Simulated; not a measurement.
MoS₂

The calculation's input:

```
crystal:
  lattice:
    - [1.5578594051, 0.8994305469, 5.7856907587]
    - [-1.5578594051, 0.8994305469, 5.7856907587]
    - [0.0, -1.7988610938, 5.7856907587]
  atoms:
    - { symbol: Mo, position: [3.88841e-05, 0.0064348348, -0.0063570666] }
    - { symbol: S, position: [0.7564687526, 0.7468401559, 0.7660973493] }
    - { symbol: S, position: [0.5767923634, 0.5672789929, 0.5863057339] }
basis:
  ecutwfc: 420
kpoints:
  mp_grid: { grid: [12, 12, 12] }
hamiltonian:
  xc: pbesol
  pseudopotentials: { kind: paw, paw: { folder: soft_1 } }
  dispersion: d3bj
scf:
  occupations: { method: gaussian, width: 0.05 }
output:
  forces: true
  stress: true
  eigenvalues: true
  write_density: true
  write_potential: true
  elf: true
  volumetric_format: npy
```

Command:

```sh
dft run input.yaml --threads 1 --pin off --max-ram 2048MiB --backend cpu --events-out ev --progress --plain --runs-dir out
```

Below, planes, directions and counts refer to the conventional cell (a = 3.12 Å, b = 3.12 Å, c = 6.06 Å, α = 75.10°, β = 75.10°, γ = 60.00°).

Space group P1; not relaxed (largest force 1.1 eV/Å); computed without spin polarisation; PAW files of the earlier set (soft_1).

All numbers below come from an electronic-structure code, DFT PBEsol+D3(BJ), scalar-relativistic, plane waves, PAW.

Predict the valence pseudo-density and electron localisation function between the atoms.

Mo–S (2.35 Å): ρ is about 0.68 e/Å³ halfway; the ELF peaks at about 0.85 in the valence shell of S, 0.8 Å from its nucleus, and is about 0.45 at the midpoint.
Mo–S (2.41 Å): the density is about 0.6 e/Å³ at the midpoint; the ELF peaks at about 0.85 in the valence shell of S, 0.8 Å from its nucleus, and is about 0.45 at the midpoint.

Does the calculation give a band gap?

It is gapped, with a Kohn–Sham gap of 0.50 eV at the computed k-points, an upper bound to the gap of this method.

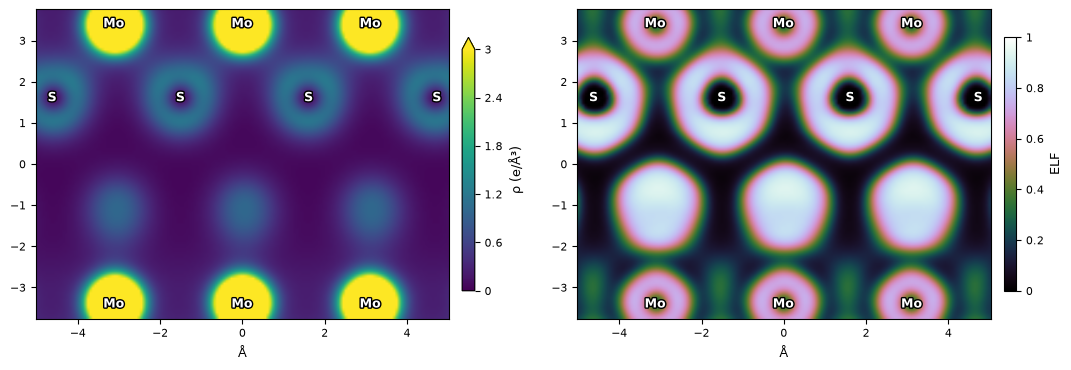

Computed valence pseudo-density and electron localisation function on the (101̄) plane of the conventional cell, in this order. Atoms just off the plane (S, 0.7 Å away) can leave unmarked features too.

The density is the valence pseudo-density of a PAW calculation; it isn't the true density close to the nuclei.

The PBEsol+D3(BJ) single point behind this (3 atoms in its input) took 3.1 min of wall time on one thread of Arm Neoverse N1, with a peak memory of 0.91 GiB. The host was shared with other jobs. The program was a development build.
